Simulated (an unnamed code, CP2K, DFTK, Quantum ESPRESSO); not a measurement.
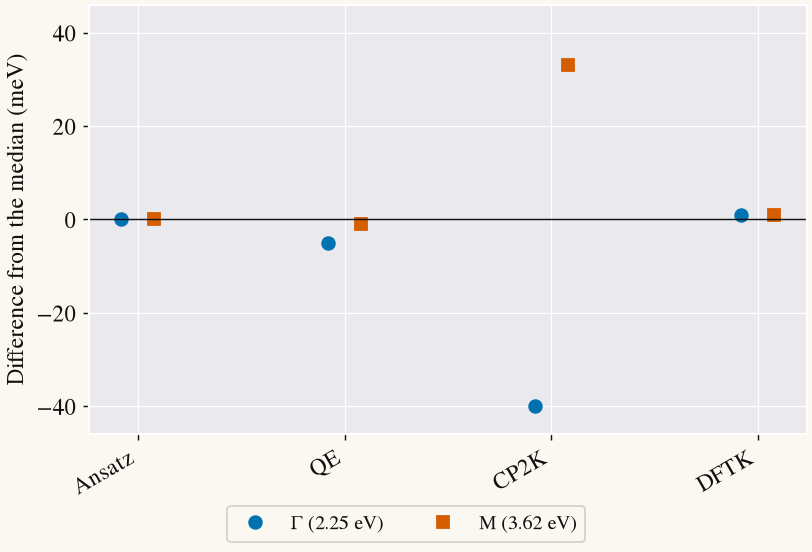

Lowest conduction level at each named k point, counted from the valence-band top at Γ, for wurtzite ZnS, space group P6_3mc, 4 atoms in the cell; a = 3.811 Å, c = 6.234 Å (hexagonal axes). Four programs ran PBE (no spin polarisation, no spin-orbit coupling) on the same cell and 8×8×5 k mesh. The plot shows each result less the median of the plane-wave runs, which the legend gives.

> How well do the programs agree?

The plane-wave programs (unnamed code, Quantum ESPRESSO and DFTK) agree within 7 meV at these points. CP2K departs by up to −40 meV (at Γ).

```
         program         kind  valence electrons  Γ (eV)  M (eV)
         unnamed  plane waves                 52   2.249   3.616
Quantum ESPRESSO  plane waves                 52   2.244   3.615
            CP2K  local basis                 36   2.209   3.649
            DFTK  plane waves                 52   2.250   3.617
```

Settings. PseudoDojo standard (PBE files), 1143 eV cutoff, Fermi-Dirac smearing of 0.05 eV (unnamed code). SSSP 1.3 efficiency PBE, 748 eV cutoff, Fermi-Dirac smearing of 0.05 eV (Quantum ESPRESSO). POTENTIAL_UZH Zn GTH-PBE-q12, S GTH-PBE-q6; TZVP-MOLOPT-PBE-GTH basis, Fermi-Dirac smearing of 0.05 eV (CP2K 2026.2). dojo.nc.sr.pbe.v0_4_1.standard.upf (PBE), 1143 eV cutoff, Fermi-Dirac smearing of 0.05 eV (DFTK 0.8.2).

LDA, GGA and most meta-GGA functionals understate gaps. The usual form of ZnS is zincblende, though both occur. CP2K: the basis of atomic orbitals isn't converged, which shifts gaps and empty levels.

Wall time with 4 atoms in the input: PBE band structure in the unnamed code, 42 s on 2 threads. Time covers all that its run computed. The hosts were shared with other jobs. The unnamed code was a development build. The version of Quantum ESPRESSO was 7.5.
